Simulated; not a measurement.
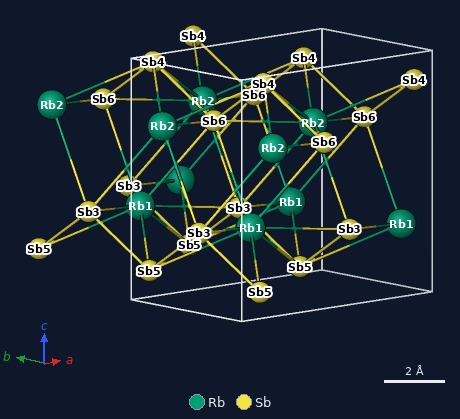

This is a crystal of RbSb₂ (built on the database structure type) at its r2SCAN-relaxed geometry. Style: ball-and-stick. Shown: the conventional cell (2 times the calculation's cell), repeated 1 × 2 × 1 with one cell outlined, from a free direction. Lengths and directions refer to the drawn axes.

These are results of an electronic-structure code, DFT, r2SCAN, plane waves, PAW, not measurements. Set-up: plane-wave cutoff 500 eV; k-point mesh 6 × 6 × 4; occupations fixed; no spin polarisation.

Now this is done to it. The cell is strained by +1.8 % roughly along c and −2.5 % across it (volume −3.2 %). The atoms and the free axis were relaxed with r2SCAN under that strain, and this is a single point on that geometry.

Q: What is the effect?

A: Energy change: +6.8 meV per atom. The pressure goes from 0.0 to 0.7 GPa. The principal stresses (compression positive) are 1.3 GPa along b, 0.9 GPa roughly along a, none along the third axis. The forces stay under 0.01 eV/Å. The band gap: 0.60 eV before, 0.68 eV after. Among the bonded contacts that change: Rb–Sb 3.833 → 3.726 to 3.747 Å, Rb–Sb 3.971 → 3.909 Å, Rb–Sb 4.395 → 4.337 Å, Sb–Sb 2.843 → 2.824 Å. The space group stays C2/m (No. 12).

Drawn alike, the variant:

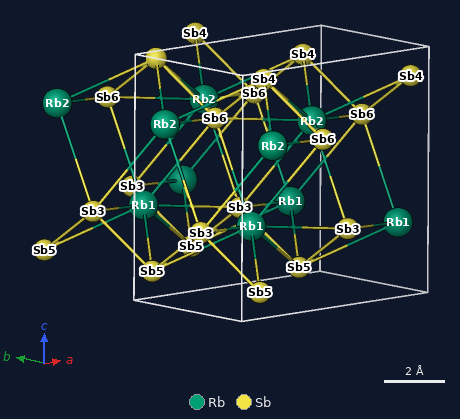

Time and hardware: two timed runs behind this (r2SCAN single point; inputs of 6 atoms) needed 25 s of wall time each, on 4 threads of Arm Neoverse V1. Launch command: `dft run input.yaml --threads 4 --pin off --max-ram 4608MiB --backend cpu --events-out ev --progress --plain --runs-dir out`. The hosts were shared, and the program was a development build.
